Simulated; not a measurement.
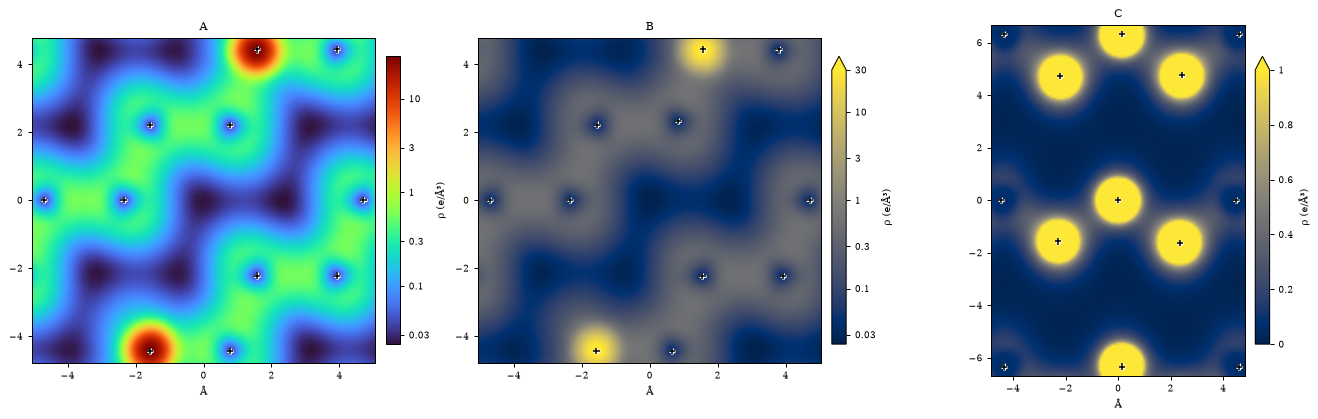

The valence pseudo-density of 3 systems, each on a plane through atoms (crosses mark nuclei in the plane).

Level of theory: DFT PBEsol, scalar-relativistic, plane waves, PAW.

System 1: FeSi$_{31}$ (cell charge −1, with a compensating background) (cell with a defect), the (011̄) plane of the calculation cell. Spin-polarised.

System 2: MnSi$_{31}$ (cell with a defect), the (101̄) plane of the calculation cell. Spin-polarised.

System 3: Al$_{5}$In$_{4}$Sb$_{8}$ (cell with a defect), the (011) plane of the calculation cell. The program warned that a starting moment wasn't kept; spin-polarised, but the moments vanished.

```cif
data_structure
_symmetry_space_group_name_H-M 'P 1'
_symmetry_Int_Tables_number 1
_cell_length_a 8.9540
_cell_length_b 8.9540
_cell_length_c 8.9540
_cell_angle_alpha 90.014
_cell_angle_beta 119.992
_cell_angle_gamma 119.992
_cell_volume 507.68
loop_
_atom_site_label
_atom_site_type_symbol
_atom_site_fract_x
_atom_site_fract_y
_atom_site_fract_z
_atom_site_occupancy
Al1 Al 0.49985 0.99973 0.49976 1
Al2 Al 0.49961 0.49949 0.99967 1
Al3 Al 0.99959 0.00512 0.00538 1
Al4 Al 0.99969 0.49404 0.49411 1
In1 In 0.99987 0.99194 0.50762 1
In2 In 0.99988 0.50747 0.99204 1
In3 In 0.48415 0.99187 0.99192 1
In4 In 0.51526 0.50744 0.50747 1
Sb1 Sb 0.74425 0.86160 0.11724 1
Sb2 Sb 0.75169 0.36295 0.61111 1
Sb3 Sb 0.24786 0.85903 0.61102 1
Sb4 Sb 0.25501 0.37230 0.11717 1
Sb5 Sb 0.25504 0.38222 0.63756 1
Sb6 Sb 0.24783 0.88836 0.13650 1
Sb7 Sb 0.74442 0.38219 0.12691 1
Sb8 Sb 0.75171 0.88835 0.64038 1
Al5 Al 0.99956 0.24946 0.24967 1
```

Which map belongs to which system?

Answer. Panel A is system 2, MnSi$_{31}$: the plane holds Mn and Si. Si–Si (2.35 Å): ρ is about 0.55 e/Å³ halfway. Panel B is system 1, FeSi$_{31}$: the plane holds Fe and Si. Fe–Si (2.22 Å): the density is about 0.63 e/Å³ at the midpoint. Panel C is system 3, Al$_{5}$In$_{4}$Sb$_{8}$: the plane holds Al, In and Sb. Al–Sb (2.67 Å): ρ is about 0.4 e/Å³ halfway.

Timing: 3 timed runs behind this (PBEsol relaxation; inputs of 17 to 32 atoms) needed 58 s to 8.2 min of wall time each, on 4 threads of Arm Neoverse V1 or Arm Neoverse V2. Launch command of the longest: `dft run input.yaml --threads 4 --pin off --max-ram 8192MiB --backend cpu --events-out ev --progress --plain --runs-dir out`. The hosts were shared, and the program was a development build.
